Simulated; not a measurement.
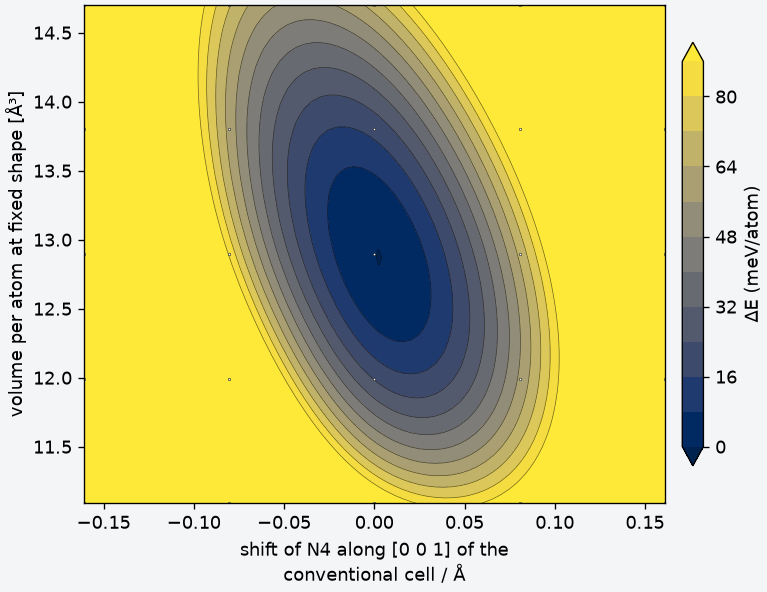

LiMgBN₂ (I-4m2, No. 119; 5 atoms in the cell). The energy is mapped over a free internal coordinate and the cell. Coordinates scanned: (1) shift of N4 along [0 0 1] of the conventional cell, Cartesian (0 0 1), its symmetry partners moved as symmetry demands (measured in the relaxed cell); (2) volume per atom at fixed shape. Nothing is relaxed (all other coordinates fixed). Grid: 5 × 5 points. Points are written as (first, second). Energies: meV/atom, counted from the lowest grid point. The calculation used DFT PBE, scalar-relativistic, plane waves, PAW. Settings: cutoff 520 eV, k-mesh 8×8×8, gaussian smearing 0.05 eV, no spin polarisation.

Drawn: filled contours, dots at the grid points, one colour for all values above the top of the scale. Between grid points the surface is interpolated.

> Where is the minimum, and how stiff is the well along each coordinate?

The interpolated minimum is at the first coordinate ≈ 0.000 Å, volume per atom at fixed shape ≈ 12.9 Å³. The curvatures there are about 115 eV/Å² and 0.25 eV/(Å³)², with a cross term of about 2.6 eV/(Å·Å³) (per cell of 5 atoms). Round the minimum the valley is somewhat tilted: raising the first coordinate shifts the best value of volume per atom at fixed shape downwards (coupling k₁₂/√(k₁₁k₂₂) about 0.5).

The run behind this (5 atoms in its input) took 7.2 min on one thread of Intel Xeon at 2.5 GHz (Skylake/Cascade Lake). Launch command: `dft run input.yaml --threads 1 --pin off --max-ram 2048MiB --backend cpu --events-out ev --progress --plain --runs-dir out`. The host was shared, and the program was a development build.
